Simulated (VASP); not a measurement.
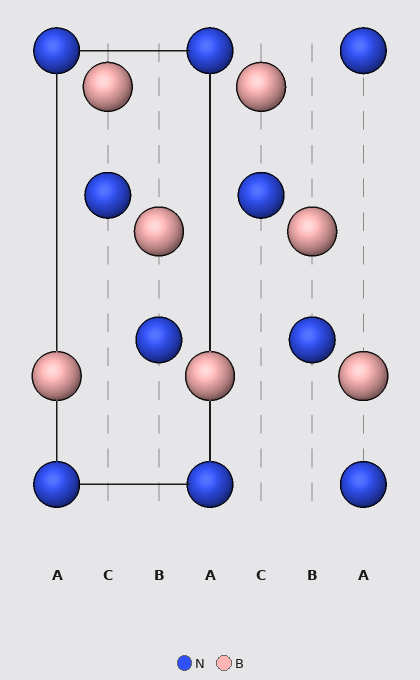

The picture looks along a close-packed row of the hexagonal mesh; [111] points upwards. The dashed lines mark the three columns A (0, 0), B (1/3, 2/3) and C (2/3, 1/3). The box is the hexagonal cell of the face-centred cubic lattice. The sequence starts with the first layer at or above the cell's origin.

BN (space group F-43m, No. 216). Coordinates: the geometry relaxed with VASP Kohn-Sham DFT of a periodic cell, PBE, VASP PAW PBE potentials, soft in VASP.

Q: Read off the stacking sequence over one period.

A: N(A) – B(A) – N(B) – B(B) – N(C) – B(C) (six layers in 6.28 Å).

Q: How are the N layers alone stacked?

A: N layers alone: ABC, the cubic close-packed type.

Q: Which positions between or in the N layers do the other atoms fill?

A: B: three tetrahedral sites in each hexagonal cell.

Q: What short polytype symbol fits?

A: Polytype symbol 3C, the symbol of a tetrahedral polytype (number of double layers in the repeat and lattice).

The PBE cell relaxation behind this (2 atoms in its input) took 6.8 s on one MPI rank of Intel Xeon Platinum 8375C (Ice Lake). The command was `mpirun -np 1 vasp_std > vasp.out`. The host was shared with other jobs.
